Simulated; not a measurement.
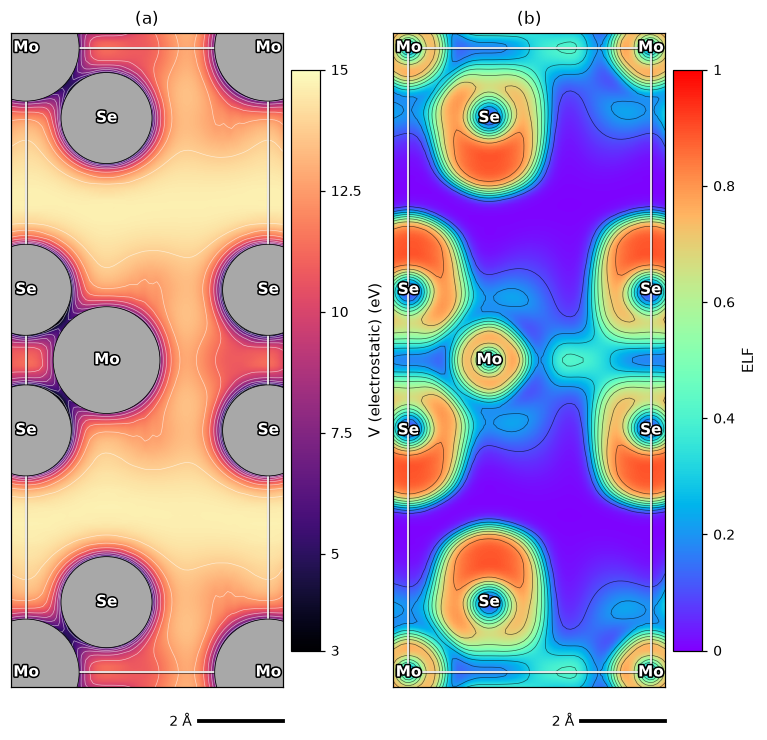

Figure 1: MoSe₂. (a) electrostatic potential energy of an electron; (b) electron localisation function on the (100) plane of the conventional cell. Grey discs cover the atomic cores in the potential map.

Space group C2/c; a cell that goes back to a database of computed crystals (as listed there, or changed since), not necessarily the ambient phase; computed without spin polarisation.

These are results of DFT PBE, scalar-relativistic, plane waves, PAW, not measurements.

Interpret the plot.

- The plane passes through Mo and Se nuclei.
- Mo–Se (2.54 Å): the ELF is about 0.50 at the midpoint.
- The features right at Mo lie inside the PAW spheres, where the map follows smoothed inner orbitals and isn't to be read closely.
- Outside the cores the potential energy rises away from the atoms and is highest about 2.2 Å from the nearest atoms; its zero is arbitrary.

Cost: the PBE relaxation behind this (6 atoms in its input) took 2.7 min of wall time on one thread of Arm Neoverse V1, with a peak memory of 0.78 GiB. The host was shared with other jobs. The program was a development build.
